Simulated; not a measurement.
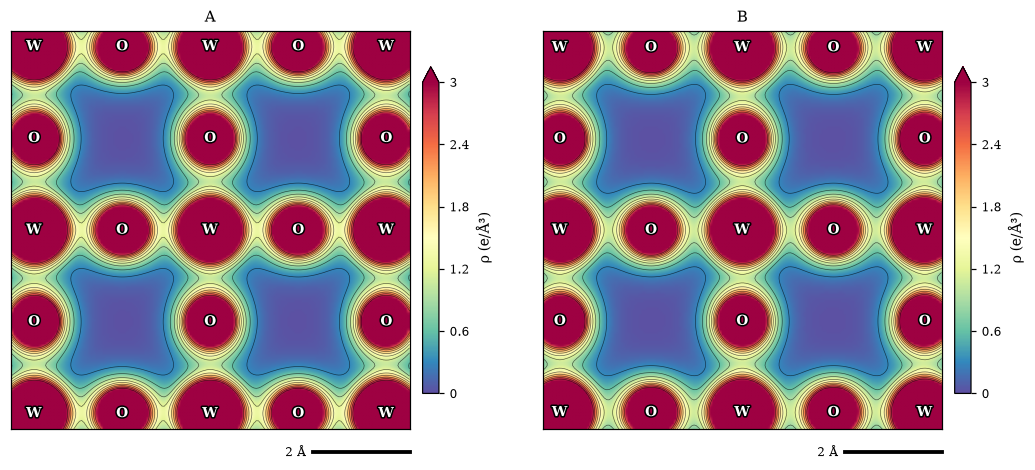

WO3. The valence pseudo-density of two cells that differ in size and shape, on the (100) plane of each (indices in the axes of the calculation cell), at one length scale and on one colour scale: B has 13.7 Å³ an atom and A 12.8.

These are results of DFT, HSE06, plane waves, PAW, not measurements.

The density is the valence pseudo-density of a PAW calculation; it isn't the true density close to the nuclei.

Q: What changes from the larger cell to the smaller?

A: From the larger cell to the smaller, the shortest W–O contact goes from 1.90 to 1.83 Å, and the density at its midpoint from 1.1 to 1.3 e/Å³; the pressure goes from −2.9 to 17 GPa.

Two timed runs behind this (HSE06 single point; inputs of 4 atoms) needed 17 s of wall time each, on 4 threads of Intel Xeon Platinum 8259CL (Skylake/Cascade Lake). The hosts were shared, and the program was a development build.
